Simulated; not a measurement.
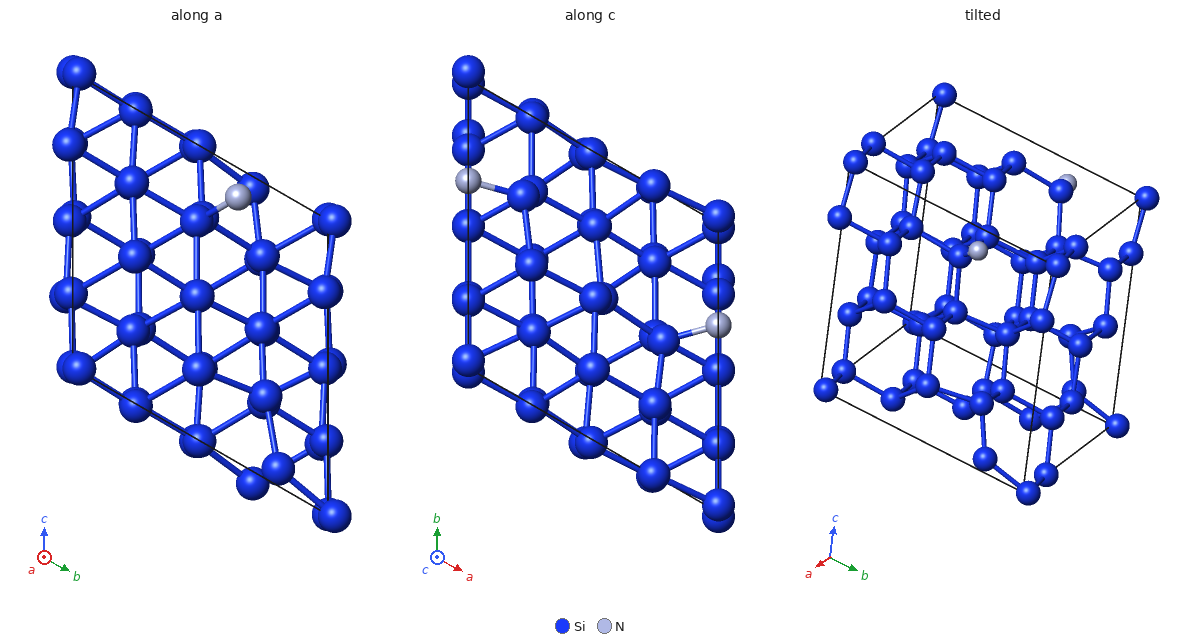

Shown here is a ball-and-stick view of the crystal, taken along the a axis, along the c axis and slightly off an axis. The simulation cell is outlined; an atom on or near a face, edge or corner is repeated at each equivalent position.

Its composition is Si₃₂N. It belongs to space group Fmm2 (No. 42) and has a face-centred orthorhombic lattice. The cell comprises 1 formula unit: 32 Si, 1 N. The neighbours of N are three Si. With all contacts inside bonding distance counted, the coordination numbers are Si 3 to 4 (mean 4.0). The bonds build a three-dimensional framework.

The cell started as a structure listed in the Materials Project, repeated into a supercell with a point defect put in. The atoms were relaxed in a fixed cell with the program, DFT PBEsol, scalar-relativistic, plane waves, PAW.

Run time: the PBEsol relaxation behind this (33 atoms in its input) took 3 min of wall time on 4 threads of virtual AMD Turin (Zen 5), with a peak memory of 1.9 GiB. The host was shared with other jobs. The program was a development build.
